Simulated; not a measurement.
TiFe: single-point calculation (part 1 of 2)

System: TiFe (Pm-3m, 2 atoms in the cell).
Method: DFT, PBE+U, PAW with the program's default frozen-core files, scalar-relativistic, Ueff = 4 eV on Fe d, spin-polarised.

The structure derives from an entry of the Crystallography Open Database. It belongs to a series of runs on one base structure; here: U = 4 eV on Fe d, PAW files. Figures and captions count atoms from 1; the log counts them from 0 in places.

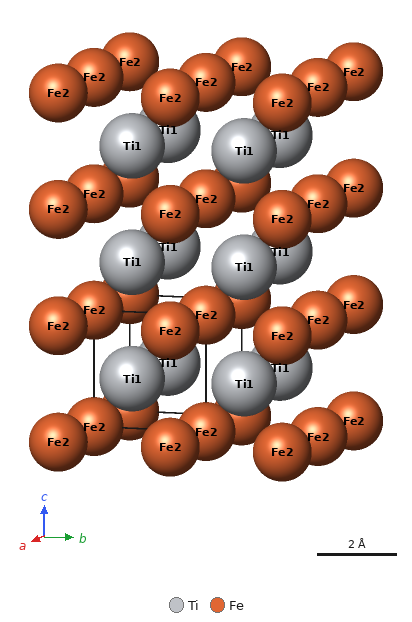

Figure 1. The input geometry (spheres-only view of the cell of the calculation, repeated 2 × 2 × 3, seen slightly off an axis; atoms are numbered from 1 in the order of the input).

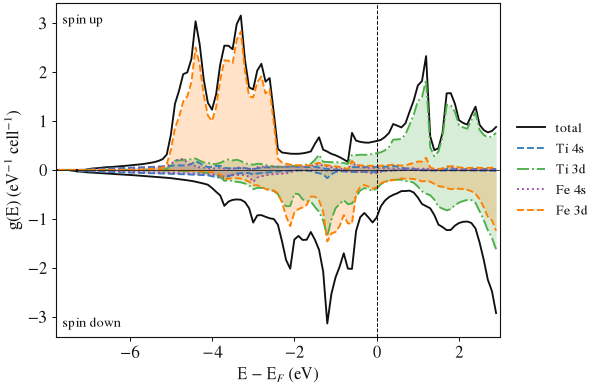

Figure 2. Density of states (projected on Löwdin-orthogonalised atomic shells), with energies from the Fermi level. There are states at the Fermi level: a metal at this level of theory.

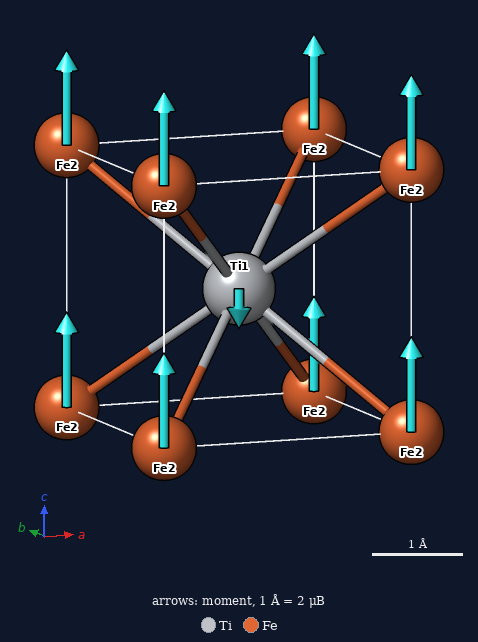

Figure 3. Magnetic moments of the sites as teal arrows (ball-and-stick view of the cell of the calculation, seen slightly off an axis; atoms are numbered from 1 in the order of the input); small moments hardly show. The run is collinear, so the axis drawn is arbitrary. Site moments: Fe2 (2.19 μB); Ti1 (−0.93 μB). They are counted near the atoms and needn't add up to the moment of the cell.

The input that produced these results follows, with the program's output.

**The input**
```yaml
crystal:
  lattice:
    - [2.976, 0.0, 0.0]
    - [0.0, 2.976, 0.0]
    - [0.0, 0.0, 2.976]
  atoms:
    - { symbol: Ti, position: [0.5, 0.5, 0.5] }
    - { symbol: Fe, position: [0.0, 0.0, 0.0], spin: 3.0 }
magnetization:
  spin_polarized: true
kpoints:
  mp_grid: { grid: [13, 13, 13] }
scf:
  occupations: { method: fermi_dirac, width: 0.05 }
hamiltonian:
  xc: pbe
  pseudopotentials: { kind: paw }
  hubbard: { sites: [{ species: Fe, l: d, u_eff: 4 }] }
output:
  forces: true
  stress: true
  eigenvalues: true
  hubbard: { sites: [{ species: Ti, l: d }, { species: Fe, l: d }] }
  populations: true
  dos: { projected: true, de: 0.1, e_range: [-10, 8] }
```

Launch command:
```bash
dft run input.yaml --threads 1 --pin off --max-ram 3072MiB --backend cpu --events-out ev --progress --plain --runs-dir out
```

**Log**
```
Ti: projections on atomic orbitals take those of the free atom [Ne] 3s2 3p6 3d2 4s2, of charge +0.00 (hamiltonian.pseudopotentials.projection_atoms); the dataset's partial waves leave at most 4.1e-7 of an orbital's norm unspanned inside its sphere
Fe: projections on atomic orbitals take those of the free atom [Ne] 3s2 3p6 3d6 4s2, of charge +0.00 (hamiltonian.pseudopotentials.projection_atoms); the dataset's partial waves leave at most 1.1e-6 of an orbital's norm unspanned inside its sphere
Engine: dft, aarch64-unknown-linux-gnu
Pseudopotentials: kind: paw
Pseudopotential: Ti, paw, valence charge 12, recommended cutoff 420 eV (normal), Ti.paw
Pseudopotential: Fe, paw, valence charge 16, recommended cutoff 420 eV (normal), Fe.paw
Functional definition: PBE
  parameter kappa = 0.804
  parameter beta = 0.06672455060314922
  exchange = pbe_x(kappa = kappa, mu = beta*pi^2/3)
  correlation = pbe_c(beta = beta)
Crystal: 2 atoms, lattice volume = 26.357 Å³
Basis set: ecut = 420 eV, 485 PW (Γ), exchange–correlation on 40×40×40 points (8 copies of the dense FFT grid, shifted against one another)
Bands: 20, of which v1, the nominal top of the filled ones, is band 14 counted from 1 (13 counted from 0)
Symmetry: 48 space group operations
Space group: Pm-3m (ITA 221), of the structure as read, at distance tolerance 3.0e-5 Å
Magnetic group: BNS 221.92 (UNI 1594), of the structure as read, at distance tolerance 3.0e-5 Å
k-points: 84 of 2197
Non-local potential: Ti, projectors of the file, l = 0: 3, l = 1: 2, l = 2: 3, l = 3: 1
Non-local potential: Fe, projectors of the file, l = 0: 3, l = 1: 2, l = 2: 3, l = 3: 1
PAW form: soft (Blöchl's): semilocal exchange-correlation on the pseudo side does not see the compensation charge
PAW one-centre angular grid: Ti, 590 points (default); XC on 64 Gauss nodes
PAW one-centre angular grid: Fe, 590 points (default); XC on 64 Gauss nodes
Initial density: superposition of atomic densities (chi_scale 0.1, normalization cell)
Starting moments: Σ|m| = 3 μB on 1 of 2 sites
Initial wavefunctions: pseudopotential atomic-orbital guess
Functional: x = pbe(κ = 0.804, μ = 0.2195149727645171), c = pbe(β = 0.06672455060314922)
SCF iter   1: F=—  HF=-6977.184695 eV  |F-HF|=—  |Δ(HF+E_count)|=         —  Δρ=6.29e-2 (↑6.29e-2 ↓4.65e-2)  dr2=2.42e0  dr2_m=3.66e-1  M=1.681 μB ∫|m|=3.070 μB  β_m=0.30  ethr=3.10e-3  ⟨swp⟩=3.7  Hψ=12669  notcnv=0
preconditioner: auto → none  [metal: Δε(μ)=0.016 eV  Ē_g=6.159 eV  σ=0.050 eV  W_gap=0.08  n_scr=6 (ndim 8)  ℏωp=25.1 eV  f_vac=0.000  D(μ)=2.22/eV (n_scr^D=26)  sad-step TF]
SCF iter   2: F=—  HF=-6977.152013 eV  |F-HF|=—  |Δ(HF+E_count)|=   3.27e-2  Δρ=4.56e-2 (↑4.56e-2 ↓2.95e-2)  dr2=5.05e-1  dr2_m=1.94e-1  M=1.683 μB ∫|m|=3.403 μB  β_m=0.30  ethr=3.10e-3  ⟨swp⟩=2.0  Hψ=5533  notcnv=0  defer=101
SCF iter   3: F=—  HF=-6977.201074 eV  |F-HF|=—  |Δ(HF+E_count)|=   4.91e-2  Δρ=3.01e-2 (↑3.01e-2 ↓2.97e-2)  dr2=3.38e-1  dr2_m=1.57e-1  M=1.467 μB ∫|m|=3.396 μB  β_m=0.30  ethr=1.80e-3  ⟨swp⟩=2.2  Hψ=5227  notcnv=0  defer=101
SCF iter   4: F=—  HF=-6977.287339 eV  |F-HF|=—  |Δ(HF+E_count)|=   8.63e-2  Δρ=2.64e-2 (↑2.01e-2 ↓2.64e-2)  dr2=2.24e-2  dr2_m=1.20e-1  M=1.395 μB ∫|m|=3.610 μB  β_m=0.30  ethr=1.21e-3  ⟨swp⟩=2.0  Hψ=5365  notcnv=0  defer=100
SCF iter   5: F=—  HF=-6977.372879 eV  |F-HF|=—  |Δ(HF+E_count)|=   8.55e-2  Δρ=2.21e-2 (↑2.21e-2 ↓2.06e-2)  dr2=6.84e-2  dr2_m=9.57e-2  M=1.206 μB ∫|m|=3.599 μB  β_m=0.30  ethr=8.02e-5  ⟨swp⟩=2.7  Hψ=6660  notcnv=0  defer=99
SCF iter   6: F=—  HF=-6977.432149 eV  |F-HF|=—  |Δ(HF+E_count)|=   5.93e-2  Δρ=1.93e-2 (↑1.67e-2 ↓1.93e-2)  dr2=2.50e-3  dr2_m=7.68e-2  M=1.107 μB ∫|m|=3.707 μB  β_m=1.00  ethr=8.02e-5  ⟨swp⟩=2.3  Hψ=5582  notcnv=0  defer=98
SCF iter   7: F=—  HF=-6977.510419 eV  |F-HF|=—  |Δ(HF+E_count)|=   7.83e-2  Δρ=8.71e-3 (↑5.56e-3 ↓8.71e-3)  dr2=2.14e-2  dr2_m=8.86e-3  M=0.917 μB ∫|m|=3.880 μB  β_m=0.30  ethr=8.94e-6  ⟨swp⟩=2.0  Hψ=6537  notcnv=0  defer=98
SCF iter   8: F=—  HF=-6977.540909 eV  |F-HF|=—  |Δ(HF+E_count)|=   3.05e-2  Δρ=8.79e-3 (↑5.56e-3 ↓8.79e-3)  dr2=1.24e-2  dr2_m=1.05e-2  M=0.856 μB ∫|m|=3.816 μB  β_m=0.30  ethr=8.94e-6  ⟨swp⟩=2.5  Hψ=6093  notcnv=0  defer=97
SCF iter   9: F=—  HF=-6977.566393 eV  |F-HF|=—  |Δ(HF+E_count)|=   2.55e-2  Δρ=8.48e-3 (↑5.36e-3 ↓8.48e-3)  dr2=8.61e-3  dr2_m=1.04e-2  M=0.826 μB ∫|m|=3.805 μB  β_m=0.30  ethr=8.94e-6  ⟨swp⟩=2.0  Hψ=4717  notcnv=0  defer=96
SCF iter  10: F=—  HF=-6977.584937 eV  |F-HF|=—  |Δ(HF+E_count)|=   1.85e-2  Δρ=6.10e-3 (↑6.10e-3 ↓5.12e-3)  dr2=8.74e-4  dr2_m=7.45e-3  M=0.813 μB ∫|m|=3.819 μB  β_m=0.30  ethr=8.94e-6  ⟨swp⟩=2.0  Hψ=5305  notcnv=0  defer=96
SCF iter  11: F=—  HF=-6977.598103 eV  |F-HF|=—  |Δ(HF+E_count)|=   1.32e-2  Δρ=5.63e-3 (↑5.63e-3 ↓4.90e-3)  dr2=1.48e-3  dr2_m=6.47e-3  M=0.799 μB ∫|m|=3.809 μB  β_m=0.30  ethr=3.12e-6  ⟨swp⟩=1.9  Hψ=4353  notcnv=0  defer=95
Mixer restart at iter 11: flushing history
spin-set hold released at iteration 11 (site moments contracting): the magnetisation degrees of freedom join the quasi-Newton model from the next iteration; the mixer history was flushed
SCF iter  12: F=—  HF=-6977.609646 eV  |F-HF|=—  |Δ(HF+E_count)|=   1.15e-2  Δρ=1.09e-2 (↑3.41e-3 ↓1.09e-2)  dr2=2.34e-2  dr2_m=1.06e-2  M=0.777 μB ∫|m|=3.748 μB  β_m=0.65  ethr=3.12e-6  ⟨swp⟩=2.0  Hψ=5679  notcnv=0  defer=95
SCF iter  13: F=—  HF=-6977.638962 eV  |F-HF|=—  |Δ(HF+E_count)|=   2.93e-2  Δρ=1.55e-2 (↑1.26e-2 ↓1.55e-2)  dr2=2.15e-1  dr2_m=3.19e-3  M=0.789 μB ∫|m|=3.857 μB  β_m=0.07  ethr=3.12e-6  ⟨swp⟩=2.9  Hψ=7695  notcnv=0  defer=96  recentre
SCF iter  14: F=—  HF=-6977.617537 eV  |F-HF|=—  |Δ(HF+E_count)|=   2.14e-2  Δρ=5.30e-3 (↑4.39e-3 ↓5.30e-3)  dr2=1.63e-4  dr2_m=5.58e-3  M=0.775 μB ∫|m|=3.759 μB  β_m=0.18  ethr=3.12e-6  ⟨swp⟩=2.3  Hψ=7150  notcnv=0  defer=101
SCF iter  15: F=—  HF=-6977.638473 eV  |F-HF|=—  |Δ(HF+E_count)|=   2.09e-2  Δρ=3.02e-3 (↑3.01e-3 ↓3.02e-3)  dr2=1.05e-4  dr2_m=2.18e-3  M=0.749 μB ∫|m|=3.662 μB  β_m=0.30  ethr=5.81e-7  ⟨swp⟩=2.7  Hψ=7141  notcnv=0  defer=101
SCF iter  16: F=—  HF=-6977.646479 eV  |F-HF|=—  |Δ(HF+E_count)|=   8.01e-3  Δρ=3.38e-3 (↑1.63e-3 ↓3.38e-3)  dr2=7.54e-4  dr2_m=1.39e-3  M=0.700 μB ∫|m|=3.504 μB  β_m=0.65  ethr=3.76e-7  ⟨swp⟩=2.7  Hψ=7693  notcnv=0  defer=99
SCF iter  17: F=—  HF=-6977.647161 eV  |F-HF|=—  |Δ(HF+E_count)|=   6.82e-4  Δρ=2.39e-3 (↑9.68e-4 ↓2.39e-3)  dr2=7.30e-4  dr2_m=6.26e-4  M=0.689 μB ∫|m|=3.449 μB  β_m=0.82  ethr=3.76e-7  ⟨swp⟩=2.1  Hψ=6276  notcnv=0  defer=98
SCF iter  18: F=—  HF=-6977.647851 eV  |F-HF|=—  |Δ(HF+E_count)|=   6.90e-4  Δρ=1.42e-3 (↑3.22e-4 ↓1.42e-3)  dr2=4.66e-4  dr2_m=1.07e-4  M=0.692 μB ∫|m|=3.450 μB  β_m=0.61  ethr=3.76e-7  ⟨swp⟩=2.0  Hψ=6059  notcnv=0  defer=98
SCF iter  19: F=—  HF=-6977.647822 eV  |F-HF|=—  |Δ(HF+E_count)|=   2.92e-5  Δρ=2.29e-4 (↑1.88e-4 ↓2.29e-4)  dr2=3.82e-6  dr2_m=1.00e-5  M=0.687 μB ∫|m|=3.425 μB  β_m=0.81  ethr=3.76e-7  ⟨swp⟩=2.0  Hψ=5631  notcnv=0  defer=98
SCF iter  20: F=—  HF=-6977.647845 eV  |F-HF|=—  |Δ(HF+E_count)|=   2.34e-5  Δρ=1.19e-4 (↑6.41e-5 ↓1.19e-4)  dr2=1.38e-6  dr2_m=1.91e-6  M=0.687 μB ∫|m|=3.430 μB  β_m=0.90  ethr=1.36e-8  ⟨swp⟩=2.0  Hψ=5656  notcnv=0  defer=99
iter 21 did not close the SCF: its close was put off for a magnetic moment that had not settled (scf_convergence_deferred on its scf_iter line)
SCF iter  21: F=-6977.647847 eV  HF=-6977.647847 eV  |F-HF|=7.17e-8  |Δ(HF+E_count)|=   1.36e-6  Δρ=1.98e-5 (↑6.70e-6 ↓1.98e-5)  dr2=8.88e-8  dr2_m=2.41e-8  M=0.686 μB ∫|m|=3.429 μB  β_m=0.95  ethr=3.57e-10  ⟨swp⟩=5.7  Hψ=13633  notcnv=0
iter 22 met the thresholds in force, and the SCF goes on: an eigenvalue changes by 0.55 meV, over its tolerance of 0.50 meV (output.eigenvalues, Limitations)
SCF iter  22: F=-6977.647847 eV  HF=-6977.647847 eV  |F-HF|=8.38e-9  |Δ(HF+E_count)|=   1.15e-9  Δρ=6.60e-6 (↑8.71e-7 ↓6.60e-6)  dr2=9.69e-9  dr2_m=3.03e-9  M=0.686 μB ∫|m|=3.429 μB  β_m=0.98  ethr=3.17e-10  ⟨swp⟩=2.0  Hψ=10139  notcnv=0
SCF iter  23: F=-6977.647847 eV  HF=-6977.647847 eV  |F-HF|=5.96e-9  |Δ(HF+E_count)|=   2.00e-9  Δρ=2.56e-6 (↑2.27e-6 ↓2.56e-6)  dr2=6.15e-9  dr2_m=2.74e-11  M=0.686 μB ∫|m|=3.429 μB  ethr=3.46e-11  ⟨swp⟩=2.0  Hψ=9196  notcnv=0
SCF 1 converged in 23 iterations: F = -6977.647847 eV  dr2 = 6.15e-9
  greatest PAW one-centre occupation: 1.002 electrons in one spin orbital (limit 2), on the Fe atom at site 1 (counted from 0), in its partial waves of l = 1
Symmetry: 12 space group operations
k-points: 231 of 2197
Initial density: read from a saved state, or passed on in memory by an earlier SCF of this step, an earlier step, the calling program or the single point that the run made first
Starting moments: Σ|m| = 3 μB on 1 of 2 sites; this step starts from the density that it was given
Initial wavefunctions: those read from a saved state, or passed on in memory by an earlier step or the calling program
iter 1 solved again at ethr=2.20e-11 eV; its pass at ethr=3.57e-6 eV (dr2=6.16e-9 eV) is discarded
```

Time and hardware: the run behind this (2 atoms in its input) took 3 min of wall time on one thread of Arm Neoverse V2, with a peak memory of 2 GiB. The host was shared, and the program was a development build.
